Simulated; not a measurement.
Input

```
crystal:
  lattice:
    - [4.5673748306, 0.0, 0.0]
    - [-2.2836874153, 3.9554626319, 0.0]
    - [0.0, 0.0, 2.82624427]
  atoms:
    - { symbol: Ti, position: [0.6666666667, 0.3333333333, 0.5] }
    - { symbol: Ti, position: [0.3333333333, 0.6666666667, 0.5] }
    - { symbol: Ti, position: [0.0, 0.0, 0.0] }
hamiltonian:
  xc: r2scan0
  pseudopotentials: { kind: paw }
kpoints:
  mp_grid: { grid: [4, 4, 5] }
scf:
  occupations: { method: fermi_dirac, width: 0.05 }
output:
  forces: true
  stress: true
  eigenvalues: true
  write_density: true
  write_potential: true
  elf: true
  volumetric_format: npy
```

Below, planes, directions and counts refer to the conventional cell (a = 4.57 Å, b = 4.57 Å, c = 2.83 Å, α = 90.00°, β = 90.00°, γ = 120.00°).

Space group P6/mmm; a cell that goes back to a database of computed crystals (as listed there, or changed since), not necessarily the ambient phase.

Method: Kohn-Sham DFT of a periodic cell, r2SCAN0, built-in PAW.

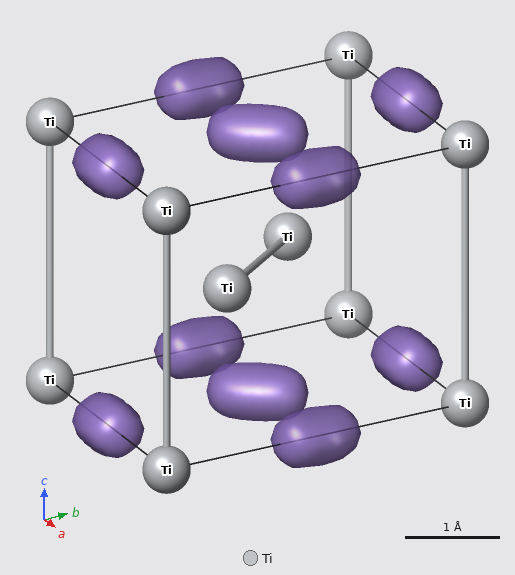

Ti. Isosurface of the electron localisation function at 0.75 (purple), seen slightly off an axis. Only the valence region is drawn (cores and ρ < 0.01 e/Å³ removed). Sticks mark near contacts.

In a PAW calculation such maps are meaningful between the atoms, not at the nuclei.

### Identify the bonds, lone pairs and shells in this picture.

The ELF exceeds this value in three pockets between the atoms, centred on no nucleus (multi-centre or interstitial), counted in one cell of 3 atoms. Any copies at cell faces, edges or corners count once. There are no localised bonds or lone pairs at this value. Along the contacts the grid gives the following. Ti–Ti (2.64 Å): the ELF is about 0.10 at the midpoint: no localised pair shows between them. Ti–Ti (2.83 Å): the ELF is about 0.20 at the midpoint (no localised pair shows between them).

Cost: the r2SCAN0 single point behind this (3 atoms in its input) took 20 s of wall time on one NVIDIA H100 GPU, with 2 threads of AMD EPYC 7R13 (Zen 3). The host was shared, so the time is rough. The program was a development build.
